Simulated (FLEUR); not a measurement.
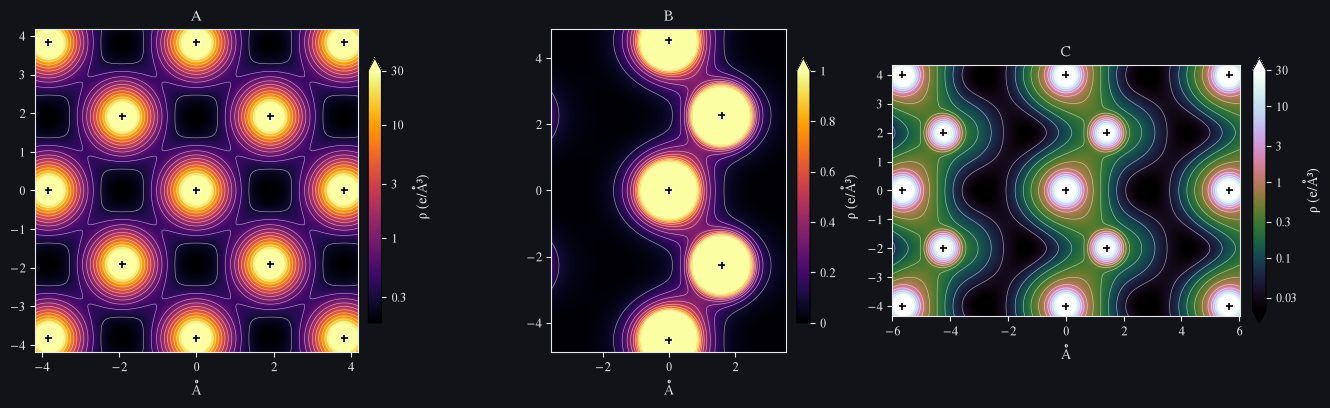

The total electron density of 3 systems, each on a plane through atoms (crosses mark nuclei in the plane).

Method: Kohn-Sham DFT of a periodic cell, PBEsol, all-electron (FLEUR MaX-R8.1 (later development tree)).

System 1: Ir, the (001) plane of the conventional cell. Space group Fm-3m.

System 2: AlAs, the (101) plane of the conventional cell. Space group F-43m.

```yaml
crystal:
  lattice:
    - [5.66080, 0.00000, 0.00000]
    - [0.00000, 0.00000, -5.66080]
    - [0.00000, 5.66080, 0.00000]
  atoms:
    - { symbol: As, position: [0.75000, 0.75000, 0.25000] }
    - { symbol: As, position: [0.25000, 0.75000, 0.75000] }
    - { symbol: As, position: [0.25000, 0.25000, 0.25000] }
    - { symbol: As, position: [0.75000, 0.25000, 0.75000] }
    - { symbol: Al, position: [0.50000, 0.50000, 0.00000] }
    - { symbol: Al, position: [0.00000, 0.50000, 0.50000] }
    - { symbol: Al, position: [0.00000, 0.00000, 0.00000] }
    - { symbol: Al, position: [0.50000, 0.00000, 0.50000] }
```

System 3: CdTe, the (101) plane of the conventional cell. Space group F-43m.

Which map belongs to which system?

Panel A is system 1, Ir: the plane holds Ir. Ir–Ir (2.71 Å): ρ is about 0.46 e/Å³ halfway. Panel B is system 3, CdTe: the plane holds Te and Cd. Cd–Te (2.78 Å): ρ at the midpoint is about 0.37 e/Å³. Panel C is system 2, AlAs: the plane holds As and Al. Al–As (2.45 Å): ρ at the midpoint is about 0.48 e/Å³.

Wall times: PBEsol single point (2 runs), 38 s to 2.2 min each; PBEsol band structure (2 atoms), 4.1 min. They ran on one thread of various Arm Neoverse and Intel Xeon processors. Launch command of the longest: `inpgen -f crystal.txt -profile fastHighL; fleur_MPI; fleur_MPI (bands)`. This isn't a like-for-like benchmark. The hosts were shared with other jobs.
